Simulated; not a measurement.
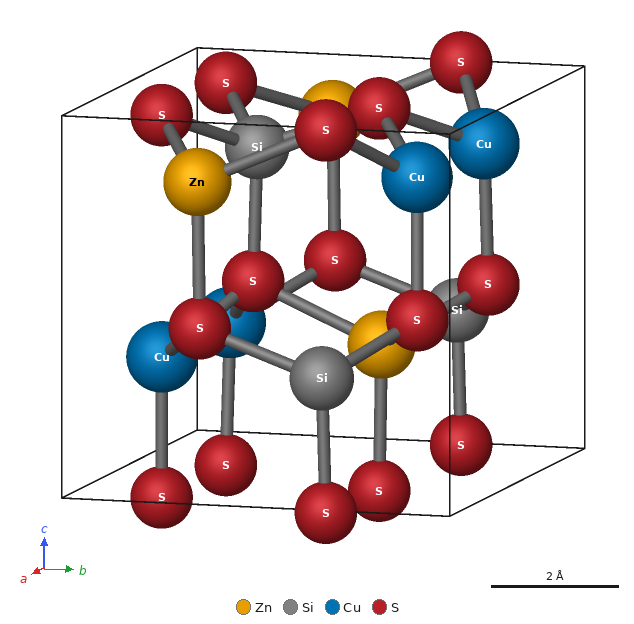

This ball-and-stick model is shown slightly off an axis. Thin lines show the conventional unit cell, with boundary atoms drawn in all their periodic places.

Edges and angles: a = 7.285 Å, b = 6.396 Å, c = 6.100 Å, α = 90.00°, β = 90.00°, γ = 90.00°.

Bonding distances used: Cu–S up to 2.87 Å, S–Si up to 2.51 Å, S–Zn up to 2.95 Å (cut-off distances).

The composition is ZnCu2SiS4.

Which space group does it belong to?

Answer. Pmn2_1 (No. 31).

What are the neighbours of S?

Answer. Two Cu, one Zn and one Si in a distorted tetrahedral arrangement (about 2.3 Å to Cu, 2.3 to 2.4 Å to Zn, 2.1 Å to Si).

Does the bonding give isolated units, chains, sheets or a framework?

Answer. The bonds build a three-dimensional framework.

Provenance: a structure listed in the Materials Project. Earlier steps of the study may have refined or changed the cell and positions. It went into a calculation with the program.

Time and hardware: the run behind this (16 atoms in its input) took 66 s (wall time) on one thread of Intel Xeon 6975P-C (Granite Rapids), with a peak memory of 0.9 GiB. The host was shared with other jobs. The program was a development build.
